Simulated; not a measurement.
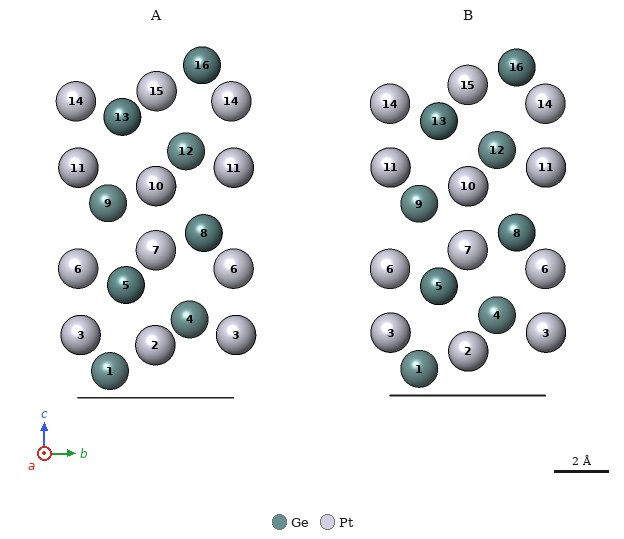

Two geometries of a slab of composition GePt (cut from the Pnma phase), drawn at one scale. One is the start of a relaxation, the other its converged end. A spheres-only model of the cell of the calculation, outlined in the plane, without the vacuum (origin shifted), seen along the a axis.

All numbers below come from an electronic-structure code, DFT PBE, scalar-relativistic, plane waves, PAW. (plane-wave cutoff 420 eV; k-point mesh 9 × 6 × 1; occupations gaussian; smearing width 0.1 eV; no spin polarisation; dipole correction; atoms relaxed in a fixed cell; force threshold 0.02 eV/Å; at most 60 steps)

> Which geometry has the lower energy?

Structure A is the relaxed one. The slab is the (0 0 1) face of GePt. The largest moves relative to the structure's centre, 0.24 Å, are those of Pt2, Ge4, Ge13 and Pt15. Pt15 goes at 9° to the normal (−c side). By element the largest moves are Pt 0.24 Å, Ge 0.24 Å. The lattice vectors keep their values. Some distances before and after: Ge4–Pt7 2.678 → 2.886 Å, Ge12–Pt15 2.678 → 2.510 Å, Ge13–Pt15 2.552 → 2.469 Å, Ge13–Pt14 2.702 → 2.622 Å. Bond angles that change, for instance: Ge13–Pt15–Ge16 157.5° → 172.6°, Pt2–Ge4–Pt3 131.8° → 143.2°, Pt2–Ge4–Pt7 108.2° → 97.0°. The energy falls by 0.451 eV per cell of the calculation in 5 accepted moves (6 points after the start). The largest force component goes from 1.1 to 0.015 eV/Å. 1 step only repeated the SCF at the same geometry.

The PBE relaxation behind this (16 atoms in its input) took 4.2 min of wall time on 8 threads of Arm Neoverse V2, with a peak memory of 3.9 GiB. The command was `dft run input.yaml --threads 8 --pin off --max-ram 15360MiB --backend cpu --events-out ev --progress --plain --runs-dir out`. The host was shared with other jobs. The program was a development build.
